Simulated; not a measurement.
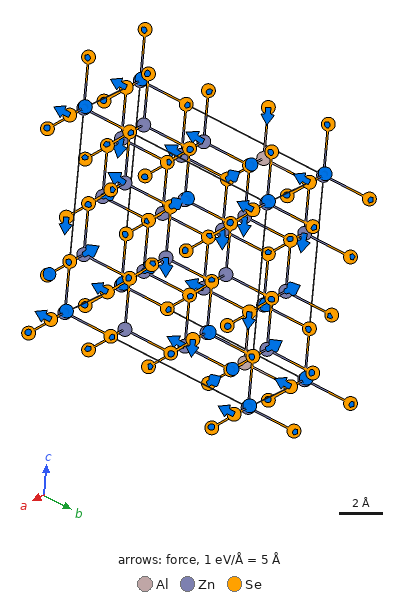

Starting geometry of a defect cell of composition AlZn$_{15}$Se$_{16}$ with the computed forces as blue arrows. Style: ball-and-stick. Shown: the cell of the calculation, slightly off an axis.

Level of theory: DFT PBE, scalar-relativistic, plane waves, PAW. Settings: plane-wave cutoff 420 eV; k-point mesh 2 × 2 × 2; occupations gaussian; smearing width 0.02 eV; mesh shifted by (0.5, 0.5, 0.5); collinear spin; atoms relaxed in a fixed cell; force threshold 0.03 eV/Å; at most 40 steps.

### What follows when this structure is relaxed?

It isn't relaxed: the largest force vector, on Zn atoms, is 0.20 eV/Å. The atoms end up moving mostly along the starting forces (cosine between the two patterns 0.94). The energy falls by 42.2 meV per cell of the calculation in 2 geometry steps. Largest force component: 0.13 eV/Å at the start, 0.017 eV/Å at the end. The largest moves, 0.030 Å, are those of Zn atoms. Largest moves by element: Zn 0.030 Å, Se 0.017 Å. Al stays in place. The lattice vectors keep their values. Near-neighbour distances that change, for instance: Se–Zn 2.482 → 2.517 Å, Al–Se 2.482 → 2.465 Å, Se–Zn 2.482 → 2.471 Å. The program noted that the starting moments weren't kept. The run may lie on a higher electronic state than the lowest, so the end point isn't shown to be the ground-state structure. Cost: 3.7 min on 8 threads of Arm Neoverse V1, on a shared host, peak memory 3.9 GiB.
